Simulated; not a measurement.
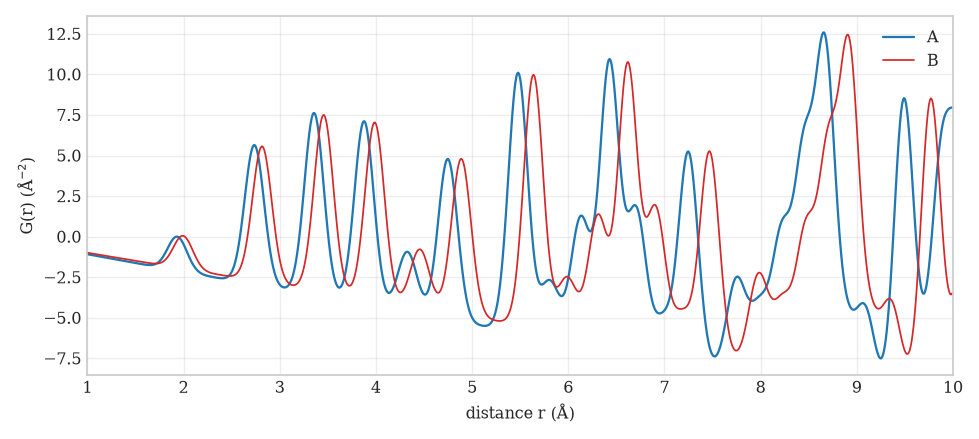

Computed X-ray G(r), with each pair weighted by the product of the atomic numbers (X-ray weights at Q = 0) and a uniform peak width σ = 0.10 Å. No termination ripples are included. Both curves are of BaTiO3 in space group Pm-3m, for two cells of different size. A: coordinates from a relaxation (final pressure about 20 GPa) with DFT, PAW plane waves, r2scan; B: the end point of a relaxation with DFT, PAW plane waves, r2scan+U.

**How does the volume of B compare with that of A?**

Cell B is larger: the volume of B is 9.2 % above that of A (11.64 and 12.71 Å³ per atom), a mean linear change of 3.0 %. The shortest distance is 1.938 Å in A and 1.995 Å in B.

**Give both cells.**

Cell A: a = 3.875 Å, b = 3.875 Å, c = 3.875 Å, α = 90.00°, β = 90.00°, γ = 90.00°
Cell B: a = 3.990 Å, b = 3.990 Å, c = 3.990 Å, α = 90.00°, β = 90.00°, γ = 90.00°

Run times: of two timed runs behind this (inputs of 10 atoms), the shorter took 2.8 min of wall time and the longer 6.4 min, on 2 threads of Arm Neoverse N1 or Intel Xeon Platinum 8375C (Ice Lake). The hosts were shared with other jobs. The program was a development build.
